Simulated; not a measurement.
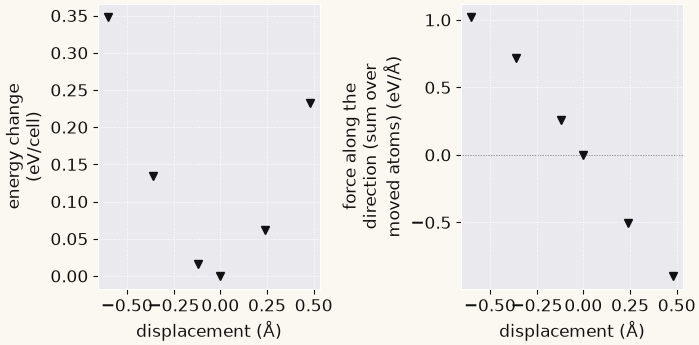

Method: one atom of a crystal moved along a line, all else fixed, by plane-wave density functional theory with PAW datasets, free energies less that of the undisturbed cell; scalar-relativistic. Level: PBEsol, no spin polarisation.

| setting | value |
| --- | --- |
| wave cutoff | 420 eV |
| k mesh | 18×18×6 |
| occupations | Gaussian |
| smearing width | 0.15 eV |
| k shift | (0, 0, 0) (mesh steps) |
| start | relaxed |
| moved atom | 4 |
| direction | (1, 0, 0) (Cartesian unit vector) |

Structure:
```xyz
4
Lattice="2.8958 0.0000 0.0000 -1.4479 2.5078 0.0000 0.0000 0.0000 9.1394" Properties=species:S:1:pos:R:3 pbc="T T T"
Ti    1.4479    0.8359    0.0000
Ti    0.0000    1.6719    6.8653
Ti    0.0000    1.6719    2.2741
Al    1.4479    0.8359    4.5697
```

Figure. Energy change and force along the direction (sum over moved atoms) against displacement for Ti₃Al, space group P-6m2 (No. 187).

The energy rises on both sides of the starting structure, which is therefore the lowest of these points. The energy change is 0.3481 eV/cell at displacement −0.60 Å and 0.2324 eV/cell at 0.48 Å; the lowest computed point is at displacement 0.00 Å (0.0000 eV/cell), and no other minimum shows. The force along the direction (sum over moved atoms) falls from 1.02 eV/Å at displacement −0.60 Å to −0.90 eV/Å at 0.48 Å, and changes sign near 0.00 Å.

Timing: 6 of the runs behind this (PBEsol single point; inputs of 4 atoms) took 15 to 66 s of wall time each (median 50 s), on one thread of Intel Xeon Platinum 8488C (Sapphire Rapids). Launch command: `dft run input.yaml --threads 1 --pin off --max-ram 2560MiB --backend cpu --events-out ev --progress --plain --runs-dir out`. The hosts were shared, so the times are rough. The program was a development build.
